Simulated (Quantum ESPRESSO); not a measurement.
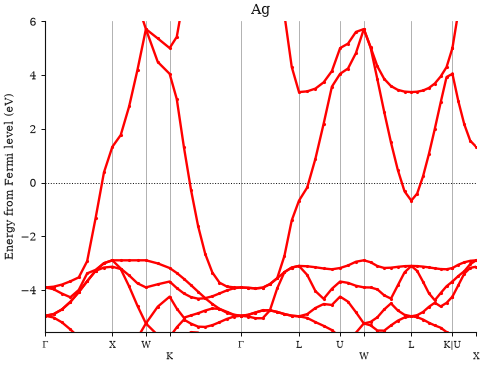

Band structure. Energies are counted from the Fermi level. The path has few k points, so lines between them are rough.

> Which Bravais lattice do the labels of the path belong to?

A face-centred cubic lattice: the path Γ–X–W–K–Γ–L–U–W–L–K|U–X runs through the special points of its Brillouin zone.

System: fcc Ag, space group Fm-3m, 1 atom in the primitive cell.

```xyz
1
Lattice="0.0000 2.0427 2.0427 2.0427 0.0000 2.0427 2.0427 2.0427 0.0000" Properties=species:S:1:pos:R:3 pbc="T T T"
Ag    0.0000    0.0000    0.0000
```

Level of theory: PBEsol, SG15 PBE 1.2, no spin polarisation, no spin-orbit coupling, 11×11×11 k mesh, 952 eV cutoff, Fermi-Dirac smearing of 0.05 eV; code Quantum ESPRESSO.

> Does this material conduct, going by its bands?

A metal: bands cross the Fermi level along this path.

The potentials were made for another functional. The k mesh is thin for a metal, so its Fermi level is uncertain. The cell is at −3 GPa in this functional. Bands are joined in order of energy, so crossings between the computed points show as kinks or gaps.

Time and hardware: a run of the PBEsol band structure behind this took 26 s on one thread of Arm Neoverse V1. The host was shared with other jobs, which can slow a run. Quantum ESPRESSO was version 7.5.
